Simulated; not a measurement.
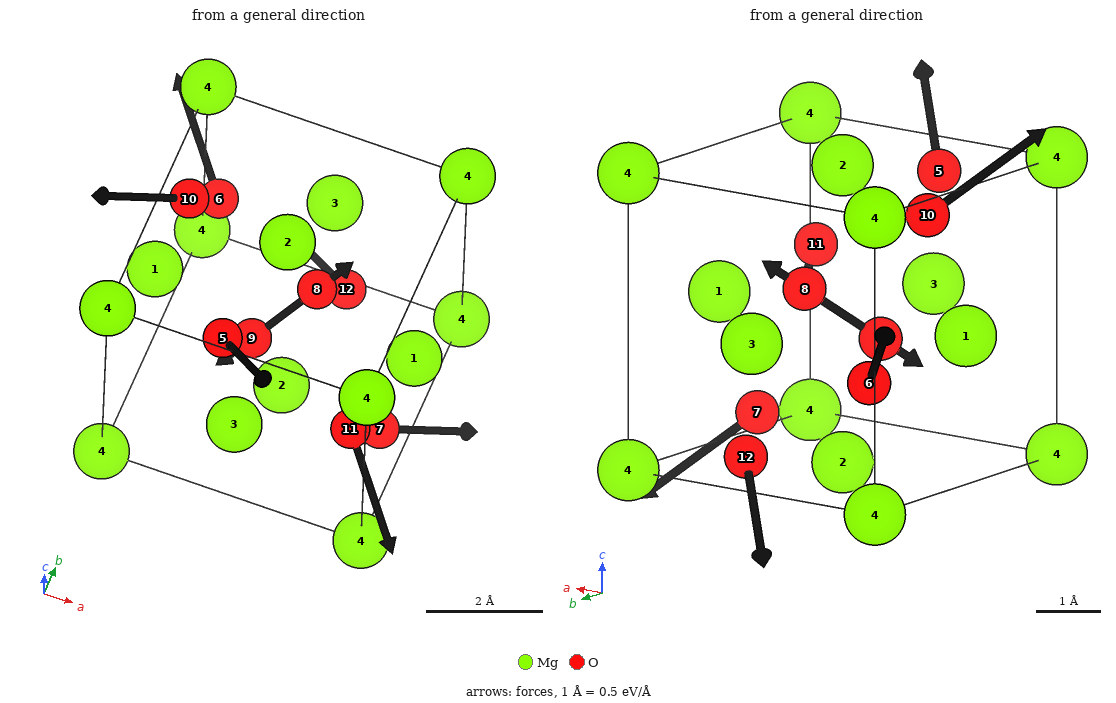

A spheres-only rendering, viewed from two general directions. Thin lines show the simulation cell, with boundary atoms drawn in all their periodic places. The arrows are the computed forces on the atoms.

System: MgO$_{2}$. All computed values are from DFT, dielectric-dependent PBE0 (fraction 1/eps_inf of PBE), plane waves, PAW. Settings: plane waves up to 420 eV, a 4×4×4 k-point mesh, no spin polarisation.

Would an optimiser stop at this geometry?

No. The atoms still feel forces of up to about 1 eV/Å, far above a usual threshold of 0.01 to 0.03 eV/Å.

The cell started as a structure listed in the Materials Project. Earlier steps of the study may have refined or changed the cell and positions. It was the input of a calculation with the program.

The run behind this (12 atoms in its input) took 8 min of wall time on 4 threads of Intel Xeon at 2.5 GHz (Skylake/Cascade Lake), with a peak memory of 1.8 GiB. The host was shared, so the time is rough. The program was a development build.
